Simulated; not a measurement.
Consider Al3Ru2.

```
Al Ru
1.0
     3.10156    0.00000    0.00000
     0.00000    3.10156    0.00000
     0.00000    0.00000   14.35958
Al Ru
6 4
Direct
  0.00000 0.00000 0.00000
  0.50000 0.50000 0.50000
  0.50000 0.50000 0.30611
  0.00000 0.00000 0.80611
  0.00000 0.00000 0.19389
  0.50000 0.50000 0.69389
  0.50000 0.50000 0.10599
  0.00000 0.00000 0.60599
  0.00000 0.00000 0.39401
  0.50000 0.50000 0.89401
```

Space group I4/mmm; a cell that goes back to a database of computed crystals (as listed there, or changed since), not necessarily the ambient phase; computed pressure about −9 GPa in this cell; computed without spin polarisation.

Theory: DFT LDA, scalar-relativistic, plane waves, PAW.

Predict the valence pseudo-density and electron localisation function between the atoms.

Answer. Al–Al (2.78 Å): the density is about 0.22 e/Å³ at the midpoint; the ELF is about 0.45 at the midpoint.
Bader's partition of the density gives Al +1.57 to +1.65 and Ru −2.40 e.

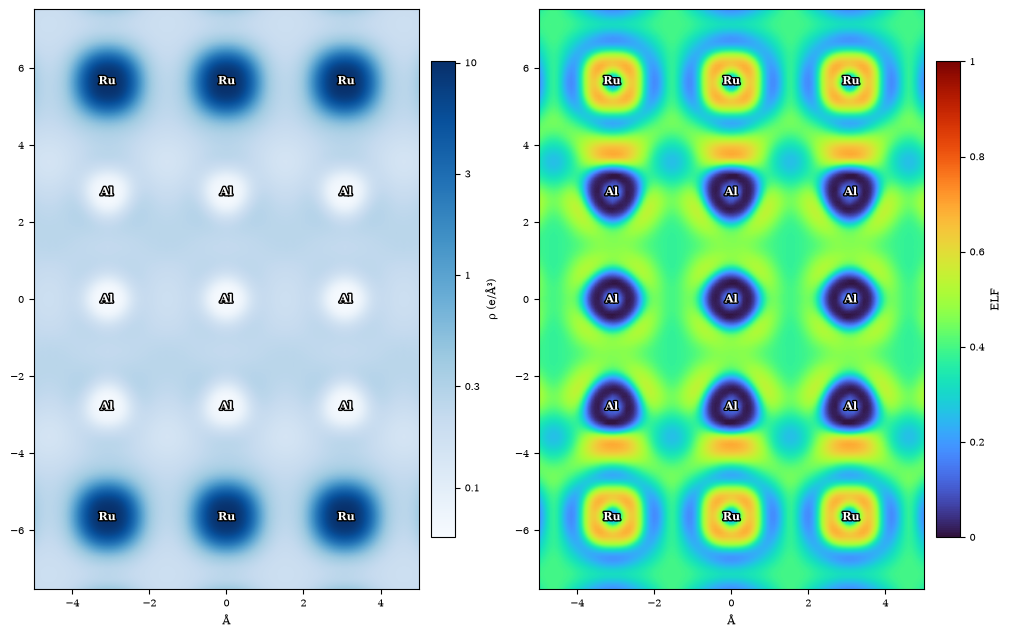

Computed valence pseudo-density and electron localisation function on the (010) plane of the conventional cell, in this order. 

The density is the valence pseudo-density of a PAW calculation; it isn't the true density close to the nuclei.

Run time: the LDA single point behind this (5 atoms in its input) took 6.4 min of wall time on one thread of Intel Xeon at 2.5 GHz (Skylake/Cascade Lake), with a peak memory of 1.5 GiB. Launch command: `dft run input.yaml --threads 1 --pin off --max-ram 2560MiB --backend cpu --events-out ev --progress --plain --runs-dir out`. The host was shared with other jobs. The program was a development build.
